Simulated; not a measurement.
System: CoSi₂.

The calculation's input:

```
crystal:
  lattice:
    - [0.0, 2.678, 2.678]
    - [2.678, 0.0, 2.678]
    - [2.678, 2.678, 0.0]
  atoms:
    - { symbol: Co, position: [0.0, 0.0, 0.0], spin: 2.0 }
    - { symbol: Si, position: [0.75, 0.75, 0.75] }
    - { symbol: Si, position: [0.25, 0.25, 0.25] }
hamiltonian:
  xc: pbe
  pseudopotentials: { kind: paw }
magnetization:
  spin_polarized: true
kpoints:
  mp_grid: { grid: [9, 9, 9] }
  band_path:
    path:
      - [[0.0, 0.0, 0.0], [0.5, 0.0, 0.5], [0.5, 0.25, 0.75], [0.375, 0.375, 0.75], [0.0, 0.0, 0.0], [0.5, 0.5, 0.5], [0.625, 0.25, 0.625], [0.5, 0.25, 0.75], [0.5, 0.5, 0.5], [0.375, 0.375, 0.75]]
      - [[0.625, 0.25, 0.625], [0.5, 0.0, 0.5]]
    npoints: 14
scf:
  occupations: { method: fermi_dirac, width: 0.05 }
  n_extra_bands: 7
output:
  forces: true
  stress: true
  eigenvalues: true
  fatbands: false
  write_density: true
  write_potential: true
  elf: true
  volumetric_format: npy
```

Launched as:

```sh
dft run input.yaml --threads 2 --pin off --max-ram 5632MiB --backend cpu --events-out ev --progress --plain --runs-dir out
```

Below, planes, directions and counts refer to the conventional cell (a = 5.36 Å, b = 5.36 Å, c = 5.36 Å, α = 90.00°, β = 90.00°, γ = 90.00°).

Space group Fm-3m; the program warned that a starting moment wasn't kept; spin-polarised, but the moments vanished.

Method: Kohn-Sham DFT of a periodic cell, PBE, built-in PAW.

What will maps of the valence pseudo-density and electron localisation function show?

Answer. Co–Si (2.32 Å): ρ is about 0.49 e/Å³ halfway; the ELF peaks at about 0.75 in the valence shell of Si, 0.9 Å from its nucleus, and is about 0.50 at the midpoint.

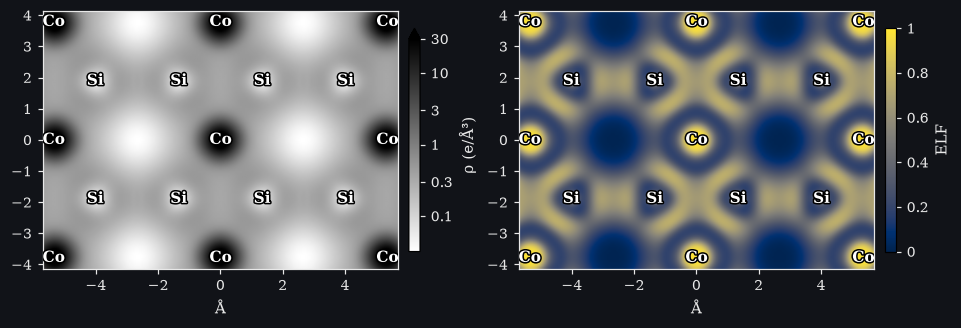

Computed valence pseudo-density and electron localisation function on the (101) plane of the conventional cell, in this order. 

Core electrons are frozen (PAW), and the valence fields are smoothed inside the atomic spheres.

Cost: the PBE band structure behind this (3 atoms in its input) took 5.1 s of wall time on 2 threads of AMD EPYC 7R43 (Zen 3), with a peak memory of 0.41 GiB. The host was shared, and the program was a development build.
